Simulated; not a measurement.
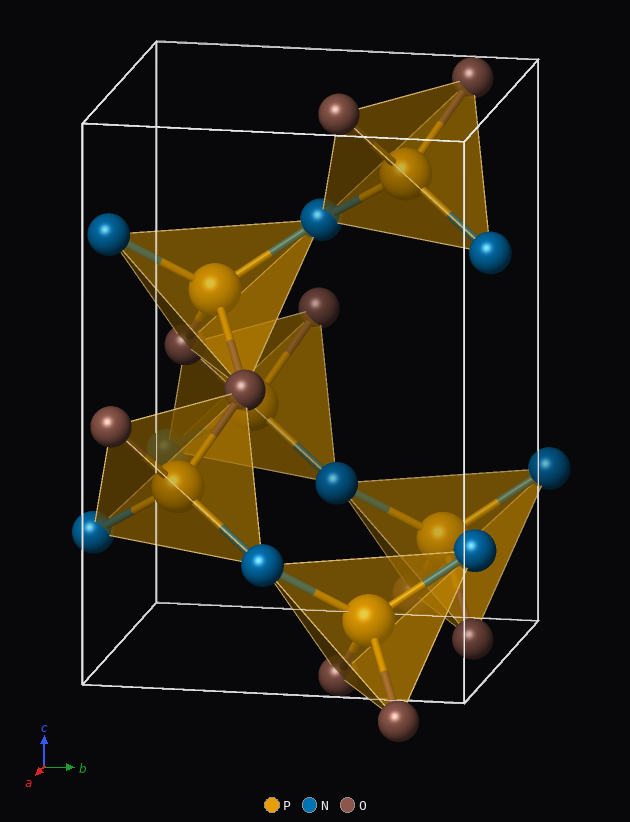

View slightly off an axis, drawn as a polyhedral model. The parallelepiped is the conventional unit cell. A few atoms beyond the faces are included.

PNO, space group I2_12_12_1 (No. 24), a = 4.431 Å, b = 4.756 Å, c = 7.038 Å, α = 90.00°, β = 90.00°, γ = 90.00°. Its origin is a structure listed in the Materials Project. The cell was then strained or its atoms displaced on purpose. A calculation with the program used it as input.

This one geometry was computed with an electronic-structure code (DFT, plane waves, PAW) at three levels of theory: PBE, HSE06 and r2SCAN. It was relaxed with r2SCAN and then strained.

**Which level gives the highest pressure at this volume, and what does that say about its equilibrium volume?**

Highest: PBE (6.4 GPa), which points to the largest equilibrium volume. Lowest, with the smallest volume: HSE06 (-0.4 GPa). Levels within 0.5 GPa of each other can't be told apart.

**How does the band gap change with the level of theory?**

PBE: a gap of 5.25 eV, indirect; r2SCAN: a gap of 5.81 eV, indirect; HSE06: a gap of 6.74 eV, indirect.

**Collect the results in a table.**

| level | cutoff (eV) | k-mesh of the run's cell | gap (eV) | pressure (GPa) |
| --- | --- | --- | --- | --- |
| PBE | 420 | 8×8×8 | 5.25 | 6.4 |
| HSE06 | 420 | 4×4×4 | 6.74 | -0.4 |
| r2SCAN | 500 | 8×8×8 | 5.81 | 0.2 |

Gaps are taken on the k-mesh, the band path or extra points of each run.

Wall time of the runs with 6 atoms in the input: PBE single point, 5.7 s; r2SCAN single point, 10 s; HSE06 single point, 29 s. They ran on 4 threads of Arm Neoverse V2. Launch command: `dft run input.yaml --threads 4 --pin off --max-ram 4608MiB --backend cpu --events-out ev --progress --plain --runs-dir out`. The times give a sense of scale, and aren't a controlled comparison. The hosts were shared, and the program was a development build.
